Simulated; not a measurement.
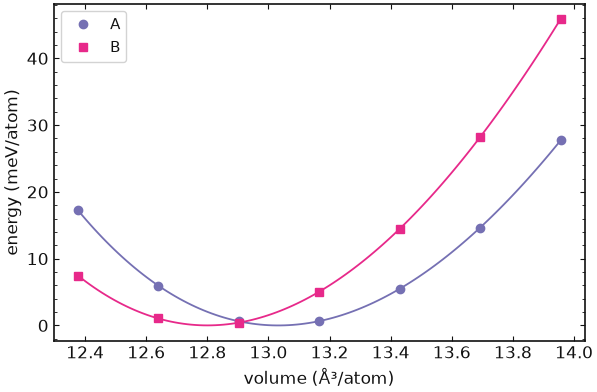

The figure compares two calculations of the energy against volume, each curve from its own zero. The first is for Si₂Ni, space group Fm-3m (No. 225).

The cell holds 3 atoms.

How it was computed, with an electronic-structure code: plane-wave DFT, collinear spins; energies at scaled volumes of the given cell, shape and fractions fixed, counted from the fit's minimum, third-order Birch-Murnaghan fit. Level: r2SCAN, collinear spin.

- k mesh: 9×9×9
- occupations: Fermi–Dirac
- smearing width: 0.05 eV
- potentials: built-in PAW
- wave cutoff: 500 eV
- density cutoff: 2000 eV

In the second, the level changes from r2SCAN to LDA. The second calculation uses wave cutoff 420.0 eV.

**Which of A and B is the second calculation, and what did the change do?**

B. The equilibrium volume falls from 13.03 to 12.80 Å³/atom (−1.8 %) and the bulk modulus rises from 153 to 162 GPa (+5.9 %).

For r2SCAN, limits of the calculation: state may lie high.

V0 and the bulk modulus come from third-order Birch–Murnaghan fits.

Run times: 16 timed runs behind this (inputs of 3 atoms) needed 2.3 to 59 s of wall time each (median 7.8 s), on 2 threads of Arm Neoverse V1. Of these: LDA single point (7 runs), 2.3 to 2.6 s each; r2SCAN equation of state, 59 s. This isn't a like-for-like benchmark. The hosts were shared with other jobs. The program was a development build.
